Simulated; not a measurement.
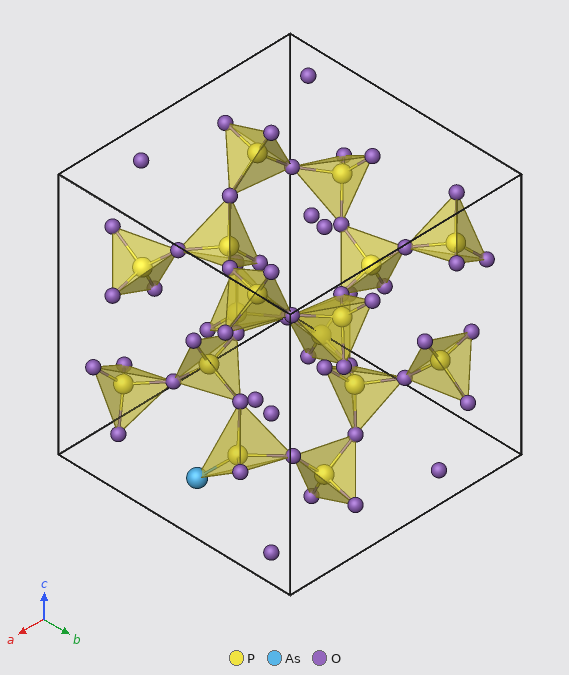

Drawn in the polyhedral manner and seen along [111]. The cell (the run's own, in a reduced setting) is drawn as a box. Some atoms of the next cells are drawn as well.

The cell is given by a = 8.715 Å, b = 8.715 Å, c = 10.469 Å, α = 105.51°, β = 105.51°, γ = 110.94°.

Contacts drawn as bonds: As–P up to 2.62 Å, O–P up to 2.01 Å (cut-off distances).

The composition is AsP$_{16}$O$_{39}$.

Question: Which Bravais lattice does it have?

Answer: Base-centred monoclinic.

Question: What does the coordination shell of As look like?

Answer: Each As has one P at about 2.0 Å.

Question: Is the bonded network molecular, chain-like, layered or three-dimensional?

Answer: The bonds build AsP8O19 and P2O5 layers parallel to (001).

The cell started as a structure as deposited in the Crystallography Open Database, repeated into a supercell with a point defect put in. The atoms were relaxed in a fixed cell with DFT, PBE, plane-wave PAW, scalar-relativistic.

At this level of theory the cell isn't at rest (compressed, at 6 GPa), so its distances can differ from those at equilibrium, the more so the softer the solid.

Timing: the run behind this (56 atoms in its input) took 9.2 min of wall time on 4 threads of Arm Neoverse V2. Launch command: `dft run input.yaml --threads 4 --pin off --max-ram 8192MiB --backend cpu --events-out ev --progress --plain --runs-dir out`. The host was shared, and the program was a development build.
